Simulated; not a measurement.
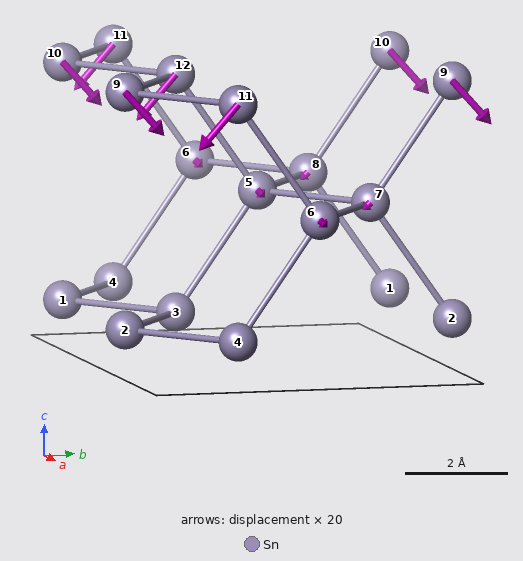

This is a constrained relaxation of a slab of composition Sn (cut from the Fd-3m phase). The starting structure is drawn; purple arrows show the displacements, magnified 20 times.

Style: ball-and-stick. Shown: the cell of the calculation, outlined in the plane, without the vacuum, slightly off an axis.

Case: clean slab, lower planes held. The slab is the (1 1 0) face of Sn. 4 atoms are held fixed.

Level of theory: DFT PBE, scalar-relativistic, plane waves, PAW. Settings: plane-wave cutoff 420 eV; k-point mesh 2 × 3 × 1; occupations gaussian; smearing width 0.1 eV; no spin polarisation; dipole correction; atoms relaxed in a fixed cell; force threshold 0.03 eV/Å; at most 70 steps.

Q: What happened in the run?

A: Over 2 accepted moves (3 points after the start) the energy falls by 26.3 meV per cell of the calculation. The largest force component left free by the constraints goes from 0.29 to 0.01 eV/Å. 1 step only repeated the SCF at the same geometry. The largest moves, 0.060 Å, are those of Sn9, Sn10, Sn11 and Sn12. Sn11 goes at 42° to the normal (−c side). The cell doesn't change. Some distances before and after: Sn10–Sn11 2.882 → 2.837 Å, Sn5–Sn7 2.882 → 2.873 Å. Bond angles that change, for instance: Sn9–Sn12–Sn10 109.5° → 112.1°. The run took 39 s on 4 threads of Intel(R) Xeon(R) Platinum 8488C (Sapphire Rapids) (shared host), peak memory 2.2 GiB.
